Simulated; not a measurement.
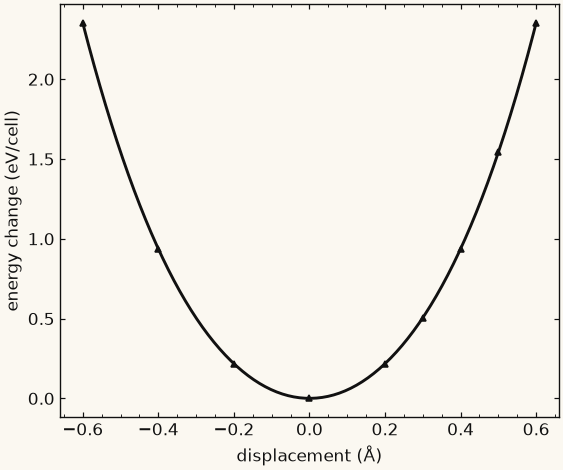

Plotted: energy change against displacement for TaO₂, space group P4_2/mnm (No. 136).

Starting cell:
```
CELL_PARAMETERS angstrom
4.95094 0.00000 0.00000
0.00000 4.95094 0.00000
0.00000 0.00000 2.85082
ATOMIC_POSITIONS crystal
Ta 0.00000 0.00000 0.50000
Ta 0.50000 0.50000 0.00000
O 0.71344 0.28656 0.50000
O 0.28656 0.71344 0.50000
O 0.21344 0.21344 0.00000
O 0.78656 0.78656 0.00000
```

Computed with an electronic-structure code: one atom of a crystal moved along a line, all else fixed, by plane-wave density functional theory with PAW datasets, free energies less that of the undisturbed cell, pressure positive in compression; scalar-relativistic. Level: PBEsol, no spin polarisation.

- wave cutoff: 420 eV
- k mesh: 10×10×16
- occupations: Gaussian
- smearing width: 0.15 eV
- k shift: (0, 0, 0) (mesh steps)
- start: relaxed
- moved atom: 1
- direction: (0, 0, 1) (Cartesian unit vector)

The points at displacement −0.4, 0.2 and 0.6 follow from computed ones by symmetry.

From this curve and the settings, what does the calculation give for the force along the direction (sum over moved atoms) and pressure at the same points?

The force along the direction (sum over moved atoms) falls from 9.2 eV/Å at displacement −0.6 Å to −9.2 eV/Å at 0.6 Å, and changes sign near 0.0 Å. The pressure goes from 21.2 GPa at displacement −0.6 Å to 21.2 GPa at 0.6 Å, not monotonically, with a low of 0.0 GPa at 0.0 Å.

```json
{"displacement (Å)": "-0.6", "force along the direction (sum over moved atoms) (eV/Å)": "9.2", "pressure (GPa)": "21.2"}
{"displacement (Å)": "-0.4", "force along the direction (sum over moved atoms) (eV/Å)": "5.1", "pressure (GPa)": "9.4"}
{"displacement (Å)": "-0.2", "force along the direction (sum over moved atoms) (eV/Å)": "2.2", "pressure (GPa)": "2.3"}
{"displacement (Å)": "0.0", "force along the direction (sum over moved atoms) (eV/Å)": "0.0", "pressure (GPa)": "0.0"}
{"displacement (Å)": "0.2", "force along the direction (sum over moved atoms) (eV/Å)": "-2.2", "pressure (GPa)": "2.3"}
{"displacement (Å)": "0.3", "force along the direction (sum over moved atoms) (eV/Å)": "-3.6", "pressure (GPa)": "5.2"}
{"displacement (Å)": "0.4", "force along the direction (sum over moved atoms) (eV/Å)": "-5.1", "pressure (GPa)": "9.4"}
{"displacement (Å)": "0.5", "force along the direction (sum over moved atoms) (eV/Å)": "-7.0", "pressure (GPa)": "14.7"}
{"displacement (Å)": "0.6", "force along the direction (sum over moved atoms) (eV/Å)": "-9.2", "pressure (GPa)": "21.2"}
```

Time and hardware: 6 of the runs behind this (PBEsol single point; inputs of 6 atoms) needed 2.8 to 31 s of wall time each (median 23 s), on 1 to 2 threads of AMD EPYC 9R45 (Zen 5) or Intel Xeon 6975P-C (Granite Rapids). Launch command of the longest: `dft run input.yaml --threads 1 --pin off --max-ram 2560MiB --backend cpu --events-out ev --progress --plain --runs-dir out`. The hosts were shared, so the times are rough. The program was a development build.
